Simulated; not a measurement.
System: CoSi₂ (space group Fm-3m).

Calculation: plane-wave DFT, collinear spins; energies at scaled volumes of the given cell, shape and fractions fixed, counted from the fit's minimum, third-order Birch-Murnaghan fit. All runs: collinear spin.

| setting | value |
| --- | --- |
| k mesh | 9×9×9 |
| occupations | Fermi–Dirac |
| smearing width | 0.05 eV |
| potentials | built-in PAW |

Settings that differ: r2SCAN: density cutoff 2000 eV, wave cutoff 500 eV; LDA: density cutoff 1680 eV, wave cutoff 420 eV; PBE: density cutoff 1680 eV, wave cutoff 420 eV.

Describe the result: the energy against volume, with one curve for each functional. The cases: r2SCAN; LDA; PBE.

The fitted equilibrium volumes, smallest first, are LDA 12.228, r2SCAN 12.515, PBE 12.837 Å³/atom. The fitted bulk moduli, smallest first, are PBE 178.4, r2SCAN 196.3, LDA 203.3 GPa.

r2SCAN:
| volume (Å³/atom) | energy (meV/atom) |
| --- | --- |
| 12.04 | 12.11 |
| 12.29 | 2.53 |
| 12.55 | 0.05 |
| 12.80 | 3.91 |
| 13.06 | 13.42 |
| 13.32 | 27.99 |
| 13.57 | 47.04 |

LDA:
| volume (Å³/atom) | energy (meV/atom) |
| --- | --- |
| 12.04 | 1.98 |
| 12.29 | 0.21 |
| 12.55 | 5.06 |
| 12.80 | 15.78 |
| 13.06 | 31.76 |
| 13.32 | 52.39 |
| 13.57 | 77.16 |

PBE:
| volume (Å³/atom) | energy (meV/atom) |
| --- | --- |
| 12.04 | 31.40 |
| 12.29 | 13.99 |
| 12.55 | 3.79 |
| 12.80 | 0.04 |
| 13.06 | 2.09 |
| 13.32 | 9.29 |
| 13.57 | 21.13 |

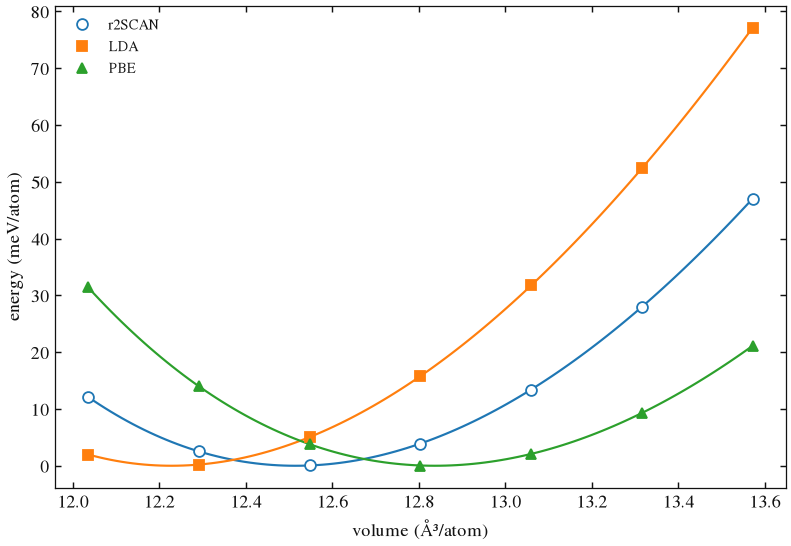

Keep in mind: state may lie high (r2SCAN).

Wall time of the runs with 3 atoms in the input: PBE single point (7 runs), 2.2 to 2.7 s each; LDA single point (7 runs), 2.2 to 3.2 s each; r2SCAN single point (7 runs), 6.8 to 8.7 s each; PBE equation of state, 18 s; LDA equation of state, 19 s; r2SCAN equation of state, 55 s. They ran on 2 threads of AMD EPYC 7R43 (Zen 3). This isn't a like-for-like benchmark. The hosts were shared with other jobs. The program was a development build.
